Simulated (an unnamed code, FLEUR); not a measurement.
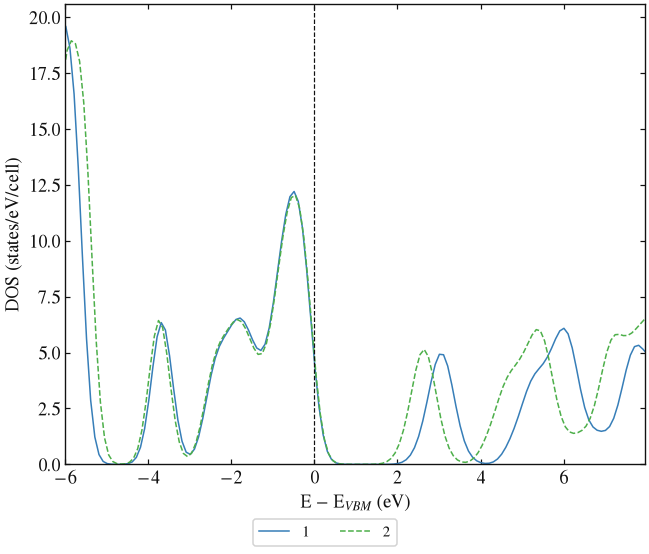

Total densities of states of HgI₂, space group Cmc2_1, 6 atoms in the primitive cell (a = 4.40 Å, b = 4.40 Å, c = 13.94 Å, α = 90.00°, β = 90.00°, γ = 114.85°), by two methods on the same cell. The DOS curves are built from the levels of the k mesh with Gaussians 0.55 eV wide, which also blur the band edges; ripples of that width can come from the mesh. Each is counted from its own valence-band top.

Which curve is which? The methods: r2SCAN (FLEUR), PBEsol (unnamed-code LAPW).

Answer. 1 is r2SCAN (FLEUR); 2 is PBEsol (unnamed-code LAPW). r2SCAN (FLEUR) gives a gap of 2.35 eV and PBEsol (unnamed-code LAPW) gives a gap of 1.97 eV.

Settings. r2SCAN (FLEUR): all-electron, no spin polarisation, no spin-orbit coupling, 7×7×2 k mesh, Fermi-Dirac smearing of 0.05 eV (FLEUR). PBEsol (unnamed-code LAPW): all-electron LAPW, no spin polarisation, no spin-orbit coupling, 7×7×2 k mesh, Fermi-Dirac smearing of 0.05 eV (unnamed code).

Gaps are the smallest over all k points computed. The two runs differ in program as well. Spin-orbit coupling is left out, which matters for Hg and I. LDA, GGA and most meta-GGA functionals understate gaps. The usual form of HgI2 is red tetragonal. r2SCAN (FLEUR): the meta-GGA is that of a development version, with a GGA for the radial functions and cores and without core tails.

Wall time with 6 atoms in the input: PBEsol band structure in the unnamed code, 2.8 min on 4 threads of AMD EPYC 7R43 (Zen 3). The hosts were shared, and the unnamed code was a development build.
